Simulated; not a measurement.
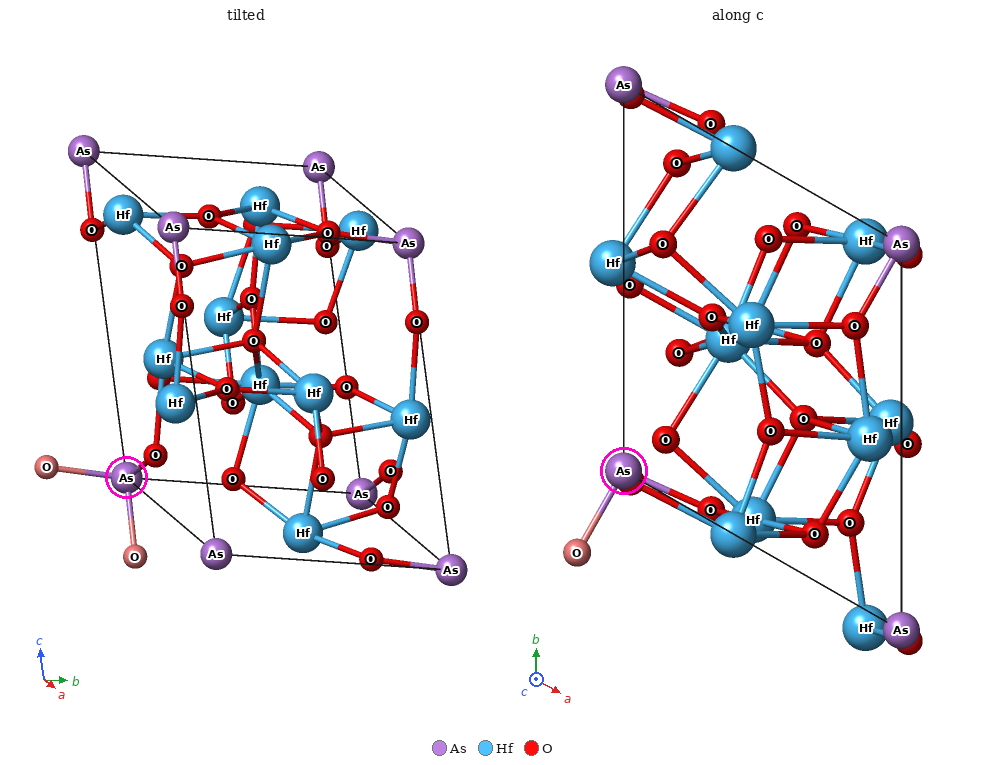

Structure drawing (ball-and-stick), viewed slightly off an axis and along the c axis. Thin lines show the simulation cell, with boundary atoms drawn in all their periodic places. The neighbours of the ringed atom that lie outside the box are added in fainter colours.

Edges and angles: a = 6.783 Å, b = 7.335 Å, c = 7.335 Å, α = 90.57°, β = 116.24°, γ = 116.24°.

The bonds drawn are As–O up to 2.15 Å, Hf–O up to 2.68 Å (cut-off distances).

The composition is Hf$_{7}$AsO$_{16}$.

How many neighbours does Hf have, and of what kind?

Seven O at about 2.0 to 2.3 Å. Not all metal-metal contacts are counted.

Identify the circled atom and its coordination.

It is the only arsenic atom in the cell, bonded to three O in a trigonal pyramidal arrangement at about 1.8 Å.

What kind of network do the bonds form?

The bonds build a three-dimensional framework.

Provenance: a structure listed in the Materials Project, repeated into a supercell with a point defect put in. The atoms were relaxed in a fixed cell with DFT PBE, scalar-relativistic, plane waves, PAW.

Cost: the PBE relaxation behind this (24 atoms in its input) took 89 s on 8 threads of Arm Neoverse V2, with a peak memory of 2 GiB. Command: `dft run input.yaml --threads 8 --pin off --max-ram 16384MiB --backend cpu --events-out ev --progress --plain --runs-dir out`. The host was shared, so the time is rough. The program was a development build.
